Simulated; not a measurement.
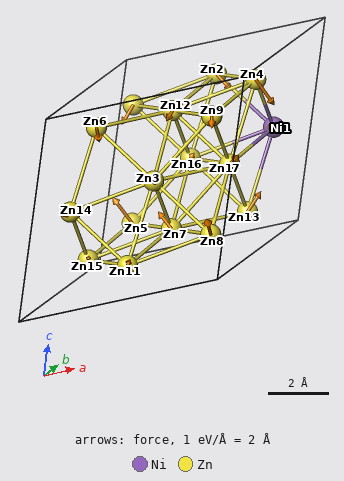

Starting geometry of a defect cell of composition Zn₁₆Ni with the computed forces as orange arrows. Style: ball-and-stick. Shown: the cell of the calculation, reduced to other axes, slightly off an axis. Lengths and directions refer to the drawn axes.

Case: Ni on a Zn site beside a Zn vacancy, charge +0, atoms relaxed.

These are results of DFT PBE, scalar-relativistic, plane waves, PAW, not measurements.

The input:
```yaml
crystal:
  lattice:
    - [0.0, 4.5592968124, -5.1118931393]
    - [3.9484668629, -2.2796484062, -5.1118931393]
    - [-3.9484668629, -2.2796484062, -5.1118931393]
  atoms:
    - { symbol: Ni, position: [0.1388888889, 0.1388888889, 0.4722222222], spin: 2.0 }
    - { symbol: Zn, position: [0.1388888889, 0.4722222222, 0.1388888889] }
    - { symbol: Zn, position: [0.8055555556, 0.4722222222, 0.4722222222] }
    - { symbol: Zn, position: [0.4722222222, 0.1388888889, 0.1388888889] }
    - { symbol: Zn, position: [0.1388888889, 0.8055555556, 0.8055555556] }
    - { symbol: Zn, position: [0.8055555556, 0.8055555556, 0.1388888889] }
    - { symbol: Zn, position: [0.4722222222, 0.4722222222, 0.8055555556] }
    - { symbol: Zn, position: [0.8055555556, 0.1388888889, 0.8055555556] }
    - { symbol: Zn, position: [0.8611111111, 0.1944444444, 0.1944444444] }
    - { symbol: Zn, position: [0.1944444444, 0.8611111111, 0.1944444444] }
    - { symbol: Zn, position: [0.8611111111, 0.5277777778, 0.8611111111] }
    - { symbol: Zn, position: [0.5277777778, 0.5277777778, 0.1944444444] }
    - { symbol: Zn, position: [0.1944444444, 0.1944444444, 0.8611111111] }
    - { symbol: Zn, position: [0.8611111111, 0.8611111111, 0.5277777778] }
    - { symbol: Zn, position: [0.5277777778, 0.8611111111, 0.8611111111] }
    - { symbol: Zn, position: [0.1944444444, 0.5277777778, 0.5277777778] }
    - { symbol: Zn, position: [0.5277777778, 0.1944444444, 0.5277777778] }
basis:
  ecutwfc: 420
  xc_grid: 2
kpoints:
  mp_grid: { grid: [4, 4, 4], shift: [0.5, 0.5, 0.5] }
hamiltonian:
  xc: pbe
scf:
  occupations: { method: gaussian, width: 0.1 }
output:
  forces: true
  stress: false
  eigenvalues: true
  populations: true
  write_density: true
  write_potential: true
  elf: true
  volumetric_format: npy
magnetization:
  spin_polarized: true
relax:
  adjacent_minimum: "off"
  f_tol: 0.02
  max_steps: 60
```

Run as
```bash
dft run input.yaml --threads 4 --pin off --max-ram 8192MiB --backend cpu --events-out ev --progress --plain --runs-dir out
```

**What follows when this structure is relaxed?**

It isn't relaxed: the largest force vector, on Zn atoms, is 0.59 eV/Å. The final displacements follow the starting forces only in part (cosine between the two patterns 0.43). The atom that moves furthest is Zn10 (0.77 Å along [−1 −1 −2]). By element the largest moves are Zn 0.77 Å, Ni 0.27 Å. The cell doesn't change. Among the contacts that change: Zn5–Zn10 2.974 → 4.137 Å, Zn5–Zn10 (another image) 3.971 → 2.912 Å, Zn6–Zn13 3.971 → 3.017 Å, Zn8–Zn9 2.974 → 3.755 Å. After 8 geometry steps the energy has fallen by 0.627 eV per cell of the calculation. Largest force component: 0.52 eV/Å at the start, 0.016 eV/Å at the end. The program noted that the starting moments weren't kept.

Limits of the set-up: the periodic images lie only 6.8 Å apart, so the values are limited by the cell's size.

Cost: the PBE relaxation behind this (17 atoms in its input) took 15 min of wall time on 4 threads of Intel Xeon Platinum 8488C (Sapphire Rapids), with a peak memory of 2.3 GiB. The host was shared, and the program was a development build.
